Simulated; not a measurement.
System: rutile TiO2, space group P4_2/mnm, 6 atoms in the cell.

```
Ti O
1.0
     4.59984    0.00000    0.00000
     0.00000    4.59984    0.00000
     0.00000    0.00000    2.95921
Ti O
2 4
Cartesian
  0.0000 0.0000 1.4796
  2.2999 2.2999 0.0000
  1.3998 1.3998 1.4796
  0.9001 3.6997 0.0000
  3.6997 0.9001 0.0000
  3.2000 3.2000 1.4796
```

Method: r2SCAN, built-in PAW, no spin polarisation, no spin-orbit coupling, 6×6×9 k mesh, 500 eV cutoff.

What will the band structure and density of states look like? The path is Γ–X–M–Γ–Z–R–A–Z|X–R|M–A.

The material is gapped. The gap along this path is 2.20 eV and direct: both edges lie at Γ. At M the lowest conduction band lies only 0.04 eV higher. The top valence level at Γ is a single band, not degenerate (spin aside). The top valence band spans 1.7 eV and the lowest conduction band 1.1 eV. The direct gaps are 2.20 eV at Γ, 3.63 eV at A and 4.77 eV at Z.

The PAW data sets were made with another functional. LDA, GGA and most meta-GGA functionals understate gaps. The cell is a database's computed one.

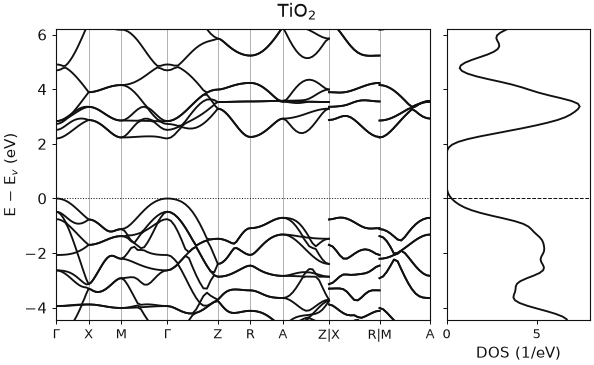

Band structure and density of states. Energies are counted from the top of the valence band. The DOS curve is built from the levels of the k mesh with Gaussians 0.55 eV wide, which also blur the band edges; ripples of that width can come from the mesh.

Run time: the r2SCAN band structure behind this (6 atoms in its input) needed 23 s on 2 threads of Intel Xeon at 2.5 GHz (Skylake/Cascade Lake), with a peak memory of 0.56 GiB. Launch command: `dft run input.yaml --threads 2 --pin off --max-ram 5632MiB --backend cpu --events-out ev --progress --plain --runs-dir out`. The host was shared with other jobs. The program was a development build.
